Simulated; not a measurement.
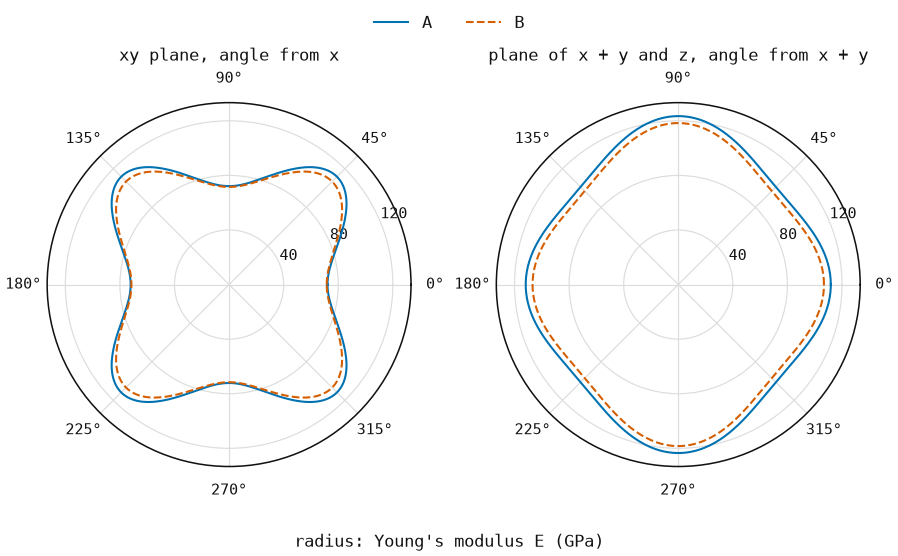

The figure compares two calculations of the directional Young's modulus. The first is for ZnO, space group P4_2/mnm (No. 136).

Starting cell:
```xyz
8
Lattice="5.4399 0.0000 0.0000 0.0000 5.4399 0.0000 0.0000 0.0000 3.2036" Properties=species:S:1:pos:R:3 pbc="T T T"
Zn    0.9910    0.9910    1.6018
Zn    4.4488    4.4488    1.6018
Zn    3.7110    1.7289    0.0000
Zn    1.7289    3.7110    0.0000
O     4.4492    0.9906    1.6018
O     0.9906    4.4492    1.6018
O     3.7106    3.7106    0.0000
O     1.7293    1.7293    0.0000
```

How it was computed, with an electronic-structure code: elastic stress-strain coefficients at zero temperature from small strains of the given cell, Voigt order xx yy zz yz xz xy, Cartesian axes of the cell vectors; plane waves with PAW datasets, Γ-centred k mesh. Level: LDA, no spin polarisation.

- wave cutoff: 420 eV
- k mesh: 6×6×8
- occupations: fixed
- ions: relaxed
- strain amplitude: 0.002

In the second, the level changes from LDA to PBEsol, and the cell is that level's own (12.32 against 11.85 Å³/atom).

Q: Which of A and B is the second calculation, and what did the change do?

A: B. The bulk modulus falls from 147.5 to 133.5 GPa (−9.5 %), the shear modulus falls from 34.7 to 33.6 GPa (−3.2 %), the least Young's modulus over all directions hardly changes (72.1 and 71.6 GPa) and the largest falls from 123.5 to 118.4 GPa (−4.1 %).

Wall time of the runs with 8 atoms in the input: LDA elastic-constant run, 11 min; PBEsol elastic-constant run, 13 min. They ran on 2 threads of Intel Xeon at 2.5 GHz (Skylake/Cascade Lake). Launch command: `dft run input.yaml --threads 2 --pin off --max-ram 7168MiB --backend cpu --events-out ev --progress --plain --runs-dir out`. Each time covers all that its run computed. The hosts were shared with other jobs. The program was a development build.
